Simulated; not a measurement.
System: MnF2, space group P4_2/mnm, 6 atoms in the cell, MnF2 type.

```xyz
6
Lattice="4.8734 0.0000 0.0000 0.0000 4.8734 0.0000 0.0000 0.0000 3.3099" Properties=species:S:1:pos:R:3 pbc="T T T"
Mn    0.0000    0.0000    0.0000
Mn    2.4367    2.4367    1.6549
F     1.4864    1.4864    0.0000
F     0.9503    3.9231    1.6549
F     3.3870    3.3870    0.0000
F     3.9231    0.9503    1.6549
```

Computed with an electronic-structure code: DFT r2SCAN+U, scalar-relativistic, plane waves, PAW, Ueff = 2 eV on Mn d, spin-polarised, 4×4×6 k mesh, 500 eV cutoff, Gaussian smearing of 0.05 eV.

How will the Mn d shell be filled?

Counting eigenvalues over 0.6 as filled, Mn has 5 filled d states (d⁵), 5 up and 0 down, high spin; the eigenvalues sum to 5.2. The small eigenvalues come from mixing with neighbours' orbitals.

Start of the run: from atoms, default search. Such runs often end in metastable states, so this need not be the lowest one.

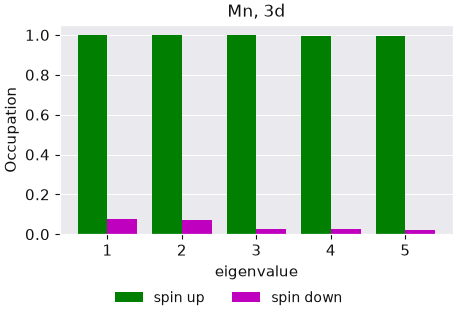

Eigenvalues of the local occupation matrix of the d shell (Löwdin-orthogonalised atomic projectors).

Run time: the run behind this (6 atoms in its input) took 6.6 s on 8 threads of Arm Neoverse V1, with a peak memory of 0.75 GiB. Command: `dft run input.yaml --threads 8 --pin off --max-ram 12288MiB --backend cpu --events-out ev --progress --plain --runs-dir out`. The host was shared, so the time is rough. The program was a development build.
